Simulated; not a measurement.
System: Ir (space group P6_3/mmc).

Calculation: plane-wave DFT, no spin polarisation; energies at scaled volumes of the given cell, shape and fractions fixed, counted from the fit's minimum, third-order Birch-Murnaghan fit. All runs: no spin polarisation.

| setting | value |
| --- | --- |
| k mesh | 11×11×6 |
| occupations | Fermi–Dirac |
| smearing width | 0.05 eV |
| potentials | built-in PAW |

Settings that differ: LDA: density cutoff 1680 eV, wave cutoff 420 eV; PBEsol: density cutoff 1680 eV, wave cutoff 420 eV; r2SCAN: density cutoff 2000 eV, wave cutoff 500 eV.

What does the calculation give for the energy against volume, with one curve for each functional? The cases: LDA; PBEsol; r2SCAN.

The fitted equilibrium volumes, smallest first, are LDA 13.908, PBEsol 14.120, r2SCAN 14.270 Å³/atom. The fitted bulk moduli, smallest first, are r2SCAN 373.5, PBEsol 383.0, LDA 401.9 GPa.

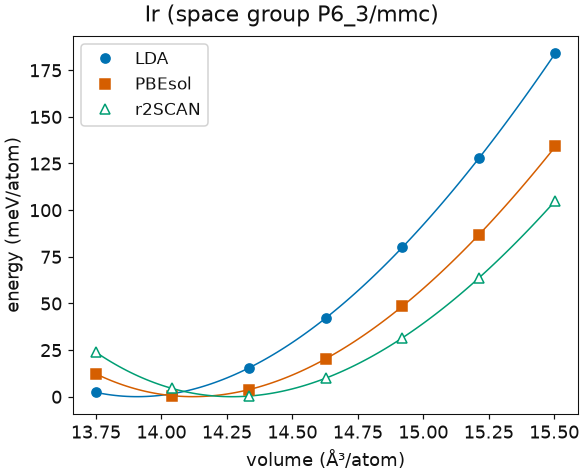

Limits of the calculation: the atomic fractions, and in a volume scan the shape, are frozen while scaling, which makes layered, chain and framework solids too stiff.

Time and hardware: 24 timed runs behind this (inputs of 2 atoms) took 1.2 to 36 s of wall time each (median 1.9 s), on one thread of Intel Xeon at 2.3 GHz. Among them: PBEsol single point (7 runs), 1.2 to 1.7 s each; r2SCAN equation of state, 36 s. The times give a sense of scale, and aren't a controlled comparison. The hosts were shared, and the program was a development build.
